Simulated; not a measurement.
Read the following structure.

```
CELL_PARAMETERS angstrom
3.72929 0.00000 0.00000
-1.86465 3.22966 0.00000
0.00000 0.00000 6.14140
ATOMIC_POSITIONS crystal
Zr 0.00000 0.00000 0.00000
Se 0.66667 0.33333 0.74149
Se 0.33333 0.66667 0.25851
```

> Interpret the file: composition, symmetry and coordination.

It has the composition ZrSe2. The structure has P-3m1 (No. 164) symmetry and a primitive hexagonal lattice. The arrangement is known as cadmium iodide (CdI₂, 1T) type. Content of the cell: 1 Zr, 2 Se (Z = 1). The Zr atoms are each bonded to six Se in an octahedral arrangement at 2.68 Å. The neighbours of Se are three Zr in a trigonal pyramidal arrangement at 2.68 Å. Some metal-metal contacts may not be counted. The contacts within bonding distance build ZrSe2 layers parallel to (001).

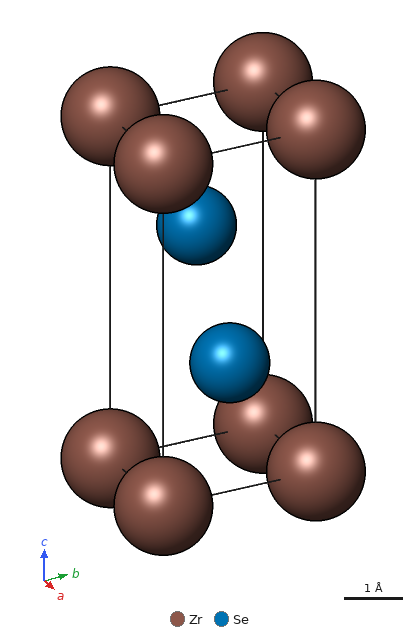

An orthographic spheres-only view of the structure, slightly off an axis. Thin lines show the conventional unit cell, with boundary atoms drawn in all their periodic places.

Starting structure: a structure listed in the Materials Project, with elements exchanged, so it need not be a known form of the compound. Earlier steps of the study may have refined or changed the cell and positions. An electronic-structure calculation with the program was run on it.

Time and hardware: the run behind this (3 atoms in its input, 2 SCF iterations) needed 7.6 s on one thread of Intel Xeon 6975P-C (Granite Rapids), with a peak memory of 0.5 GiB. Launch command: `dft run input.yaml --threads 1 --pin off --max-ram 2560MiB --backend cpu --events-out ev --progress --plain --runs-dir out`. The host was shared, so the time is rough. The program was a development build.
